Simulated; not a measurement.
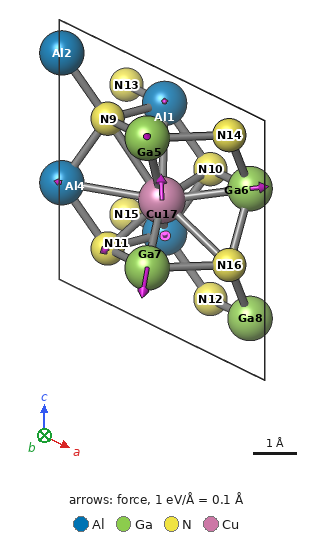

Starting geometry of a defect cell of composition Al4Ga4CuN8 (cell charge +1) with the computed forces as purple arrows. A ball-and-stick model of the cell of the calculation (origin shifted), seen along the b axis.

Case: Cu interstitial, charge +1, atoms relaxed.

All numbers below come from DFT PBE, scalar-relativistic, plane waves, PAW. Set-up: plane-wave cutoff 420 eV; k-point mesh 2 × 2 × 2; occupations gaussian; smearing width 0.02 eV; mesh shifted by (0.5, 0.5, 0.5); no spin polarisation; atoms relaxed in a fixed cell; force threshold 0.02 eV/Å; at most 60 steps.

Is this structure relaxed? If not, where do the atoms go?

It isn't relaxed: the largest force vector, on a Ga atom, is 9.02 eV/Å. The final displacements follow the starting forces only in part (cosine between the two patterns 0.73). The energy falls by 2.068 eV per cell of the calculation in 4 accepted moves (5 points after the start). The largest force component goes from 6.6 to 0.012 eV/Å. 1 step only repeated the SCF at the same geometry. The largest move is that of the Cu atom, 0.38 Å along [−1 1 2]. By element the largest moves are Cu 0.38 Å, Ga 0.12 Å, Al 0.12 Å, N 0.05 Å. The lattice vectors keep their values. Among the contacts that change: Cu–Ga 1.919 → 2.340 Å, Cu–N 2.326 → 2.700 Å, Cu–N 2.309 → 1.986 Å, Al–Cu 2.567 → 2.301 Å. Bond angles that change, for instance: N–Al–Cu 134.0° → 122.1°, N–Ga–Cu 173.0° → 161.8°, Ga–N–Cu 60.0° → 70.9°.

Limits of the set-up: the periodic images lie only 6.0 Å apart, so the values are limited by the cell's size; the cell is charged, on a uniform background, and energies carry no finite-size correction.

Timing: a run of the PBE relaxation behind this (17 atoms in its input) took 14 s of wall time on 4 threads of Arm Neoverse V2, with a peak memory of 0.61 GiB. Command: `dft run input.yaml --threads 4 --pin off --max-ram 8192MiB --backend cpu --events-out ev --progress --plain --runs-dir out`. The host was shared, so the time is rough. The program was a development build.
